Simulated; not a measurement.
System: Ru, space group P6_3/mmc (No. 194).

Starting cell:
```yaml
crystal:
  lattice:
    - [2.72222, 0.00000, 0.00000]
    - [-1.36111, 2.35751, 0.00000]
    - [0.00000, 0.00000, 4.29731]
  atoms:
    - { symbol: Ru, position: [0.33333, 0.66667, 0.25000] }
    - { symbol: Ru, position: [0.66667, 0.33333, 0.75000] }
```

Input of one of the runs behind the figure:
```
crystal:
  lattice:
    - [2.7222232901, 0.0, 0.0]
    - [-1.3611116451, 2.357514524, 0.0]
    - [0.0, 0.0, 4.2973136336]
  atoms:
    - { symbol: Ru, position: [0.3333333333, 0.6666666667, 0.25] }
    - { symbol: Ru, position: [0.6666666667, 0.3333333333, 0.75] }
basis:
  ecutwfc: 420
kpoints:
  mp_grid: { grid: [18, 18, 10] }
hamiltonian:
  xc: pbe
scf:
  occupations: { method: fermi_dirac, width: 0.15 }
output:
  eigenvalues: true
phonons:
  method: dfpt
  eigenvectors: true
```

Launched with:
```bash
dft run input.yaml --threads 1 --pin off --max-ram 3072MiB --backend cpu --events-out ev --progress --plain --runs-dir out
```

Method: mode Grüneisen parameters, minus d ln(frequency) over d ln(volume), from cells at 0.98 and 1.02 times the rest volume with shape and atoms relaxed, modes matched by rank; plane waves with PAW datasets, Γ-centred k mesh. Level: PBE, no spin polarisation.

```json
{"setting": "wave cutoff", "value": "420 eV"}
{"setting": "k mesh", "value": "18×18×10"}
{"setting": "occupations", "value": "Fermi–Dirac"}
{"setting": "smearing width", "value": "0.15 eV"}
{"setting": "phonon method", "value": "linear response"}
{"setting": "q mesh", "value": "1×1×1"}
```

Predict the mode Grüneisen parameters against frequency.

They run from 1.52 to 2.88; none is negative, so every mode shown stiffens under compression.

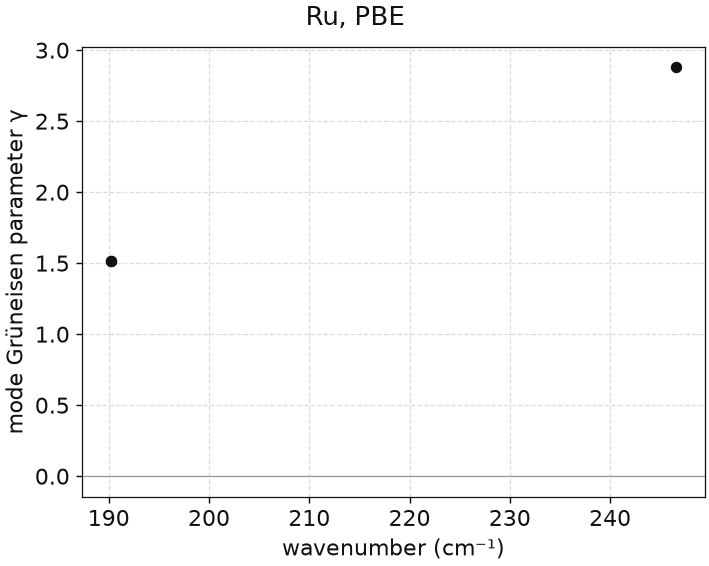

Caveats: metal sensitive to the k mesh.

Wall times: PBE fixed-volume relaxation (2 runs, 2 atoms), 7.5 to 7.9 s each; PBE cell relaxation (2 atoms), 8.8 s; PBE phonon run (3 runs), 25 to 27 s each. They ran on one thread of AMD EPYC 9R45 (Zen 5). Each time covers all that its run computed. The hosts were shared, and the program was a development build.
